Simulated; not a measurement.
System: CuCl, space group F-43m (No. 216).

The given structure:
```yaml
crystal:
  lattice:
    - [0.00000, 2.71202, 2.71202]
    - [2.71202, 0.00000, 2.71202]
    - [2.71202, 2.71202, 0.00000]
  atoms:
    - { symbol: Cu, position: [0.00000, 0.00000, 0.00000] }
    - { symbol: Cl, position: [0.75000, 0.75000, 0.75000] }
```

How it was computed, with an electronic-structure code: plane-wave density functional theory, PAW datasets, fixed occupations: proper piezoelectric stress tensor with relaxed ions (rows x y z of polarisation, columns xx yy zz yz xz xy, engineering shears) from finite strains and Berry phases. Level: PBE, no spin polarisation.

```
    setting     value
    PAW set    soft_2
wave cutoff    420 eV
     k mesh  12×12×12
```

Describe the result: the piezoelectric tensor e in Voigt notation.

The largest components, equal in size at 0.457 C/m², are e14, e25 and e36. Three components exceed 1 % of the largest: e14 = −0.457, e25 = −0.457, e36 = −0.457 C/m².

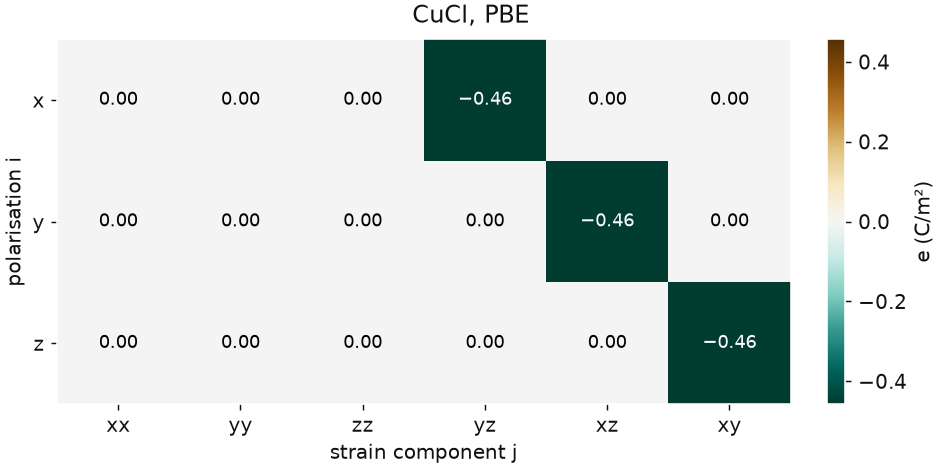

Run time: the PBE elastic-constant run behind this (2 atoms in its input) took 81 s of wall time on 4 threads of Arm Neoverse V1, with a peak memory of 0.78 GiB. The host was shared, and the program was a development build.
